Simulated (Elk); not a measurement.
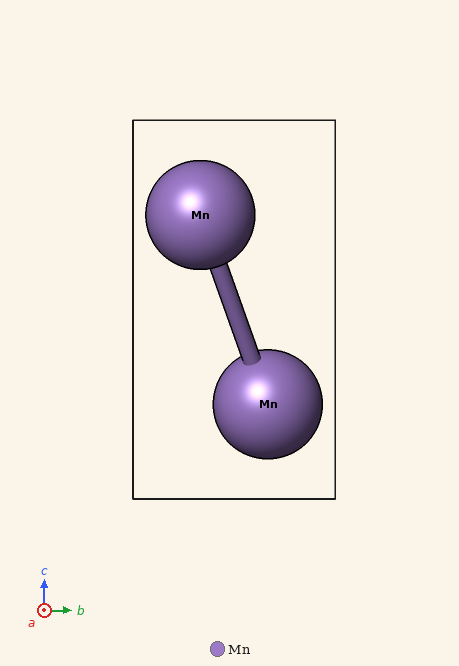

The structure above is drawn in ball-and-stick style and viewed along the a axis. The edges of the conventional unit cell are marked.

The lattice constants are a = 2.459 Å, b = 2.459 Å, c = 3.986 Å, α = 90.00°, β = 90.00°, γ = 120.00°.

### How many atoms does the box hold, once sharing is allowed for?

2 (manganese), counting shared atoms by their share.

### Describe the bonded network.

The bonds build a three-dimensional framework.

The model was built from a structure listed in the Materials Project. The cell was then strained or its atoms displaced on purpose. It was run through Elk as a DFT input.

Cost: the Elk run behind this (2 atoms in its input) took 48 s of wall time on one thread (processor not recorded).
